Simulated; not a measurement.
# What a change does: single-point calculation on CoO

System: CoO (4 atoms in the cell).
Method of run A: Kohn-Sham DFT of a periodic cell, LDA, all-electron LAPW, scalar-relativistic, spin-polarised.

The structure derives from a Materials Project entry. Text and figures count atoms from 1; the logs count them from 0 in places.

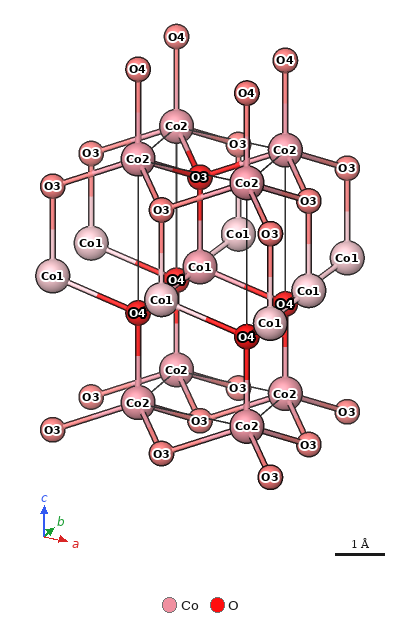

Figure 1. The input geometry (ball-and-stick view of the cell of the calculation, seen slightly off an axis; neighbours outside the cell are drawn fainter; atoms are numbered from 1 in the order of the input). Near neighbours in the crystal (not all of them lie inside the picture): Co has 4 O at 1.89 to 1.93 Å; O has 4 Co at 1.89 to 1.93 Å.

**Input file, run A**
```yaml
crystal:
  lattice:
    - [3.1323693509, 0.0, 0.0]
    - [-1.5661846755, 2.712711432, 0.0]
    - [0.0, 0.0, 5.1219713984]
  atoms:
    - { symbol: Co, position: [0.3333333333, 0.6666666667, 0.50336241], spin: 2.0 }
    - { symbol: Co, position: [0.0, 0.0, 0.00347414], spin: 2.0 }
    - { symbol: O, position: [0.3333333333, 0.6666666667, 0.8715556] }
    - { symbol: O, position: [0.0, 0.0, 0.37160885] }
kpoints:
  mp_grid: { grid: [10, 10, 5] }
scf:
  occupations: { method: fermi_dirac, width: 0.05 }
hamiltonian:
  xc: lda
  pseudopotentials: { kind: all_electron, lapw: { basis_error: 0.002 } }
magnetization:
  spin_polarized: true
output:
  forces: true
  stress: true
  eigenvalues: true
```

Launched with:
```bash
dft run input.yaml --threads 4 --pin off --max-ram 12288MiB --backend cpu --events-out ev --progress --plain --runs-dir out
```

Hardware: 4 threads of Arm Neoverse V2, 24 GiB of memory available, shared host.

**Output, shortened to warnings, some set-up lines, iterations and results (run A)**
```
WARN: the starting moments were not kept: 1 of 2 ended reversed and 1 kept their direction, counting a site from 0.1 μB. The largest reversed, site 1 (counted from 0, in the order of the report's site_moments_mub), started with +2.0 μB and closes at -1.9e0 μB in its sphere. The net magnetisation is 2.7e-3 μB in size, at most 0.1 of the 4 μB that the starting moments add up to as vectors. The SCF …
Basis set: ecut = 432.2130326369057 eV, 893 PW (Γ), exchange–correlation at level 2
Symmetry: 6 space group operations
k-points: 58 of 500 (time reversal used)
Initial density: superposition of atomic densities (chi_scale 0.1, normalization cell, long waves kept (reshape's long-wave potential 0.00 eV rms))
[...]
SCF iter   1: F=—  HF=-79780.365573 eV  |F-HF|=—  |Δ(HF+E_count)|=         —  Δρ=6.80e-2 (↑6.80e-2 ↓5.91e-2)  dr2=4.73e0  dr2_m=6.89e-1  M=5.994 μB ∫|m|=5.996 μB  β_m=0.30  …
SCF iter   2: F=—  HF=-79778.525562 eV  |F-HF|=—  |Δ(HF+E_count)|=    1.84e0  Δρ=3.35e-2 (↑3.35e-2 ↓2.11e-2)  dr2=1.08e0  dr2_m=1.25e-1  M=5.443 μB ∫|m|=5.445 μB  β_m=0.38  …
SCF iter   3: F=—  HF=-79778.340831 eV  |F-HF|=—  |Δ(HF+E_count)|=   1.85e-1  Δρ=1.71e-2 (↑1.71e-2 ↓1.09e-2)  dr2=3.85e-1  dr2_m=1.74e-2  M=5.252 μB ∫|m|=5.256 μB  β_m=0.47  …
SCF iter   4: F=—  HF=-79778.278121 eV  |F-HF|=—  |Δ(HF+E_count)|=         —  Δρ=1.13e-2 (↑6.99e-3 ↓1.13e-2)  dr2=1.00e-1  dr2_m=1.75e-2  M=4.932 μB ∫|m|=4.939 μB  β_m=0.56  …
SCF iter   5: F=—  HF=-79778.269845 eV  |F-HF|=—  |Δ(HF+E_count)|=         —  Δρ=6.10e-3 (↑4.17e-3 ↓6.10e-3)  dr2=3.09e-2  dr2_m=5.10e-3  M=4.932 μB ∫|m|=4.941 μB  β_m=0.56  …
[... 18 lines ...]
SCF iter  24: F=—  HF=-79778.417864 eV  |F-HF|=—  |Δ(HF+E_count)|=   3.28e-7  Δρ=9.30e-6 (↑9.30e-6 ↓7.92e-6)  dr2=1.97e-7  dr2_m=1.40e-8  M=-0.003 μB ∫|m|=4.271 μB  β_m=0.84  …
SCF iter  25: F=—  HF=-79778.417864 eV  |F-HF|=—  |Δ(HF+E_count)|=   3.74e-8  Δρ=4.03e-6 (↑4.03e-6 ↓3.93e-6)  dr2=6.27e-8  dr2_m=1.62e-9  M=-0.003 μB ∫|m|=4.271 μB  β_m=0.87  …
SCF iter  26: F=—  HF=-79778.417864 eV  |F-HF|=—  |Δ(HF+E_count)|=   5.82e-9  Δρ=1.37e-6 (↑1.35e-6 ↓1.37e-6)  dr2=8.99e-9  dr2_m=1.58e-10  M=-0.003 μB ∫|m|=4.271 μB  β_m=0.85 …
SCF iter  27: F=-79778.417864 eV  HF=-79778.417864 eV  |F-HF|=3.26e-9  |Δ(HF+E_count)|=   4.74e-9  Δρ=8.76e-7 (↑8.76e-7 ↓6.28e-7)  dr2=1.57e-9  dr2_m=4.47e-11  M=-0.003 μB …
SCF 1 converged in 27 iterations: F = -79778.417864 eV  dr2 = 1.57e-9
WARN: the starting moments were not kept: 1 of 2 ended reversed and 1 kept their direction, counting a site from 0.1 μB. The largest reversed, site 1 (counted from 0, in the order of the report's site_moments_mub), started with +2.0 μB and closes at -1.9e0 μB in its sphere. The net magnetisation is …
SCF converged after 27 iterations
Magnetization: -0.0027 μB (24.9986 up, 25.0014 down)
Absolute magnetization: 4.2706 μB (∫|ρ↑−ρ↓|)
Spin contamination: 1.8831 ħ² per cell (⟨S²⟩ above its minimum at these occupations)
Per-site moments (μB) at R_I (Å): [(1.9210607208095443, 1.039110266233369), (-1.9231228121230686, 1.039110266233369), (-0.12497092230283302, 0.8464651610476456), (0.1244260298754778, 0.8464651610476456)]
Free energy (F): -79778.417864 eV
Harris-Foulkes:  -79778.417864 eV  (|F-HF|=3.26e-9)
Internal energy: -79778.370744 eV  (E = F + TS)
E sigma→0 (E₀):  -79778.394304 eV
Entropy (-TS):   -0.047119 eV (-11.780 meV/atom)
Fermi energy:    11.862634 eV
--- Per-component energies (eV) ---
  E_band       = -2670.128709
  E_kinetic    = 80847.566190
  E_xc         = -3557.684330
  E_electrostatic = -157068.252604  (all electrons and nuclei)
  E_smearing   = -0.047119  (= −TS)
  E_closure    = 0.000000  (closes the sum)
  E_atoms      = -79745.617592  (free atoms, spherical and without spin; not in F)
  Σ components = -79778.417864   (vs F -79778.417864, Δ=0.00e0)
  Basis errors (estimates in eV, not in F): energy 9.6e-4 per atom: plane waves 8.3e-4 (5.0e-4 summed), levels above the bands 2.0e-91, relativity 1.1e-8, radial functions 1.3e-4, core shells 2.5e-7; eigenvalues (radial functions only) 8.7e-6; not estimated: angular momenta, meshes, grids; target …
--- Forces (eV/Å), atoms counted from 1 ---
  atom   1  Co    -0.00000000    -0.00000000    -0.01845111
  atom   2  Co     0.00000000     0.00000000    -0.02195263
[...]
```

The input of run B differs as follows (lines with − go, lines with + come):
```diff
-    - [3.1323693509, 0.0, 0.0]
-    - [-1.5661846755, 2.712711432, 0.0]
-    - [0.0, 0.0, 5.1219713984]
+    - [3.1976457435, 0.0, 0.0]
+    - [-1.5988228718, 2.7692424462, 0.0]
+    - [0.0, 0.0, 5.22870971]
```

How does run B compare with run A?

With the same functional and potentials, run B lies 65.1 meV per atom higher. The pressure goes from −11.67 to −18.01 GPa. The largest force goes from 0.022 to 0.056 eV/Å. The volume per atom goes from 10.88 to 11.58 Å³. The cell is scaled evenly with the atoms at fixed fractional positions, so −ΔP/Δ ln V estimates the bulk modulus midway between the two volumes: about 100 GPa.

**Output, shortened to warnings, some set-up lines, iterations and results (run B)**
```
WARN: the starting moments were not kept: 1 of 2 ended reversed and 1 kept their direction, counting a site from 0.1 μB. The largest reversed, site 1 (counted from 0, in the order of the report's site_moments_mub), started with +2.0 μB and closes at -2.1e0 μB in its sphere. The net magnetisation is 1.8e-3 μB in size, at most 0.1 of the 4 μB that the starting moments add up to as vectors. The SCF …
Basis set: ecut = 413.64330847682413 eV, 893 PW (Γ), exchange–correlation at level 2
Symmetry: 6 space group operations
k-points: 58 of 500 (time reversal used)
Initial density: superposition of atomic densities (chi_scale 0.1, normalization cell, long waves kept (reshape's long-wave potential 0.00 eV rms))
[...]
SCF iter   1: F=—  HF=-79780.211514 eV  |F-HF|=—  |Δ(HF+E_count)|=         —  Δρ=6.39e-2 (↑6.39e-2 ↓5.72e-2)  dr2=4.76e0  dr2_m=6.61e-1  M=6.000 μB ∫|m|=6.002 μB  β_m=0.30  …
SCF iter   2: F=—  HF=-79778.394383 eV  |F-HF|=—  |Δ(HF+E_count)|=    1.82e0  Δρ=3.65e-2 (↑3.65e-2 ↓2.53e-2)  dr2=1.16e0  dr2_m=2.25e-1  M=5.819 μB ∫|m|=5.819 μB  β_m=0.43  …
SCF iter   3: F=—  HF=-79778.170655 eV  |F-HF|=—  |Δ(HF+E_count)|=   2.24e-1  Δρ=1.85e-2 (↑1.85e-2 ↓1.36e-2)  dr2=4.54e-1  dr2_m=3.84e-2  M=5.805 μB ∫|m|=5.809 μB  β_m=0.49  …
SCF iter   4: F=—  HF=-79778.065556 eV  |F-HF|=—  |Δ(HF+E_count)|=         —  Δρ=9.53e-3 (↑5.28e-3 ↓9.53e-3)  dr2=7.80e-2  dr2_m=1.11e-2  M=5.555 μB ∫|m|=5.560 μB  β_m=0.46  …
SCF iter   5: F=—  HF=-79778.054707 eV  |F-HF|=—  |Δ(HF+E_count)|=         —  Δρ=4.66e-3 (↑4.60e-3 ↓4.66e-3)  dr2=4.22e-2  dr2_m=2.44e-3  M=5.641 μB ∫|m|=5.648 μB  β_m=0.46  …
[... 18 lines ...]
SCF iter  24: F=—  HF=-79778.157654 eV  |F-HF|=—  |Δ(HF+E_count)|=   9.31e-8  Δρ=1.92e-5 (↑1.90e-5 ↓1.92e-5)  dr2=9.88e-7  dr2_m=7.75e-8  M=-0.002 μB ∫|m|=4.684 μB  β_m=0.85  …
SCF iter  25: F=—  HF=-79778.157654 eV  |F-HF|=—  |Δ(HF+E_count)|=   2.52e-8  Δρ=9.33e-6 (↑9.33e-6 ↓6.70e-6)  dr2=1.97e-7  dr2_m=1.04e-8  M=-0.002 μB ∫|m|=4.684 μB  β_m=0.76  …
SCF iter  26: F=—  HF=-79778.157654 eV  |F-HF|=—  |Δ(HF+E_count)|=   9.60e-9  Δρ=2.96e-6 (↑2.56e-6 ↓2.96e-6)  dr2=3.37e-8  dr2_m=7.40e-10  M=-0.002 μB ∫|m|=4.684 μB  β_m=0.76 …
SCF iter  27: F=-79778.157654 eV  HF=-79778.157654 eV  |F-HF|=7.17e-8  |Δ(HF+E_count)|=   4.35e-9  Δρ=4.19e-6 (↑2.46e-6 ↓4.19e-6)  dr2=3.66e-8  dr2_m=1.78e-9  M=-0.002 μB …
SCF 1 converged in 27 iterations: F = -79778.157654 eV  dr2 = 3.66e-8
WARN: the starting moments were not kept: 1 of 2 ended reversed and 1 kept their direction, counting a site from 0.1 μB. The largest reversed, site 1 (counted from 0, in the order of the report's site_moments_mub), started with +2.0 μB and closes at -2.1e0 μB in its sphere. The net magnetisation is …
SCF converged after 27 iterations
Magnetization: -0.0018 μB (24.9991 up, 25.0009 down)
Absolute magnetization: 4.6838 μB (∫|ρ↑−ρ↓|)
Spin contamination: 2.1301 ħ² per cell (⟨S²⟩ above its minimum at these occupations)
Per-site moments (μB) at R_I (Å): [(2.100225245487474, 1.0595238783499206), (-2.101527046160726, 1.0595238783499206), (-0.14926835561779406, 0.8653456257323223), (0.1488501555513011, 0.8653456257323223)]
Free energy (F): -79778.157654 eV
Harris-Foulkes:  -79778.157654 eV  (|F-HF|=7.17e-8)
Internal energy: -79778.109064 eV  (E = F + TS)
E sigma→0 (E₀):  -79778.133359 eV
Entropy (-TS):   -0.048590 eV (-12.148 meV/atom)
Fermi energy:    10.809584 eV
--- Per-component energies (eV) ---
  E_band       = -2715.049137
  E_kinetic    = 80841.274737
  E_xc         = -3556.066792
  E_electrostatic = -157063.317009  (all electrons and nuclei)
  E_smearing   = -0.048590  (= −TS)
  E_closure    = 0.000000  (closes the sum)
  E_atoms      = -79745.617592  (free atoms, spherical and without spin; not in F)
  Σ components = -79778.157654   (vs F -79778.157654, Δ=0.00e0)
  Basis errors (estimates in eV, not in F): energy 9.8e-4 per atom: plane waves 8.3e-4 (5.0e-4 summed), levels above the bands 1.4e-86, relativity 9.7e-9, radial functions 1.5e-4, core shells 1.5e-7; eigenvalues (radial functions only) 7.7e-6; not estimated: angular momenta, meshes, grids; target …
--- Forces (eV/Å), atoms counted from 1 ---
  atom   1  Co    -0.00000000     0.00000000     0.05580876
  atom   2  Co     0.00000000     0.00000000     0.05175126
[...]
```

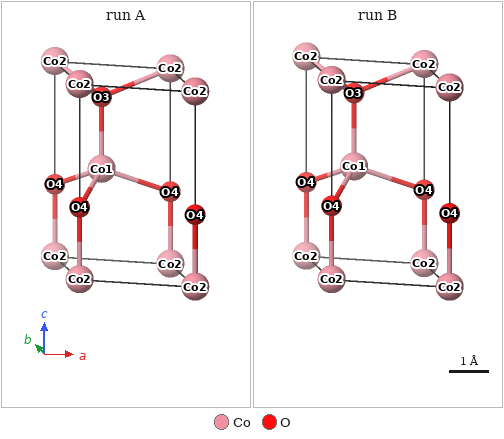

Figure 2. The two input geometries at one scale (ball-and-stick view of the cell of the calculation, seen slightly off an axis). No atom moves by more than 0.005 Å relative to the cell. The drawn cell changes as follows: a = b 3.132 → 3.198 Å (+2.1 %), c 5.122 → 5.229 Å (+2.1 %); the volume changes by +6.4 %. Among the contacts that change: Co1–O4 1.930 → 1.971 Å, Co1–O3 1.886 → 1.925 Å, Co2–O4 1.886 → 1.925 Å.

**The two runs side by side**

| quantity | run A | run B |
| --- | --- | --- |
| outcome | converged | converged |
| free energy per atom (eV) | −19944.6045 | −19944.5394 |
| energy per atom, smearing taken to zero (eV) | −19944.5986 | −19944.5333 |
| gap on the mesh (eV) | 0.00 | 0.00 |
| net moment of the cell (μB) | 0.00 | 0.00 |
| absolute moment of the cell (μB) | 4.27 | 4.68 |
| pressure (GPa) | −11.67 | −18.01 |
| volume per atom (Å³) | 10.88 | 11.58 |
| largest force (eV/Å) | 0.022 | 0.056 |
| irreducible k-points | 58 | 58 |
| plane waves at Γ | 893 | 893 |
| wall time (shared host) | 72 s | 71 s |

For both runs: Warnings: starting moments were lost or changed; no lower state was ruled out. For run A: The cell is under a tension of 11.7 GPa at this level, so it is not at its volume of zero pressure. For run B: The cell is under a tension of 18.0 GPa at this level, so it is not at its volume of zero pressure.
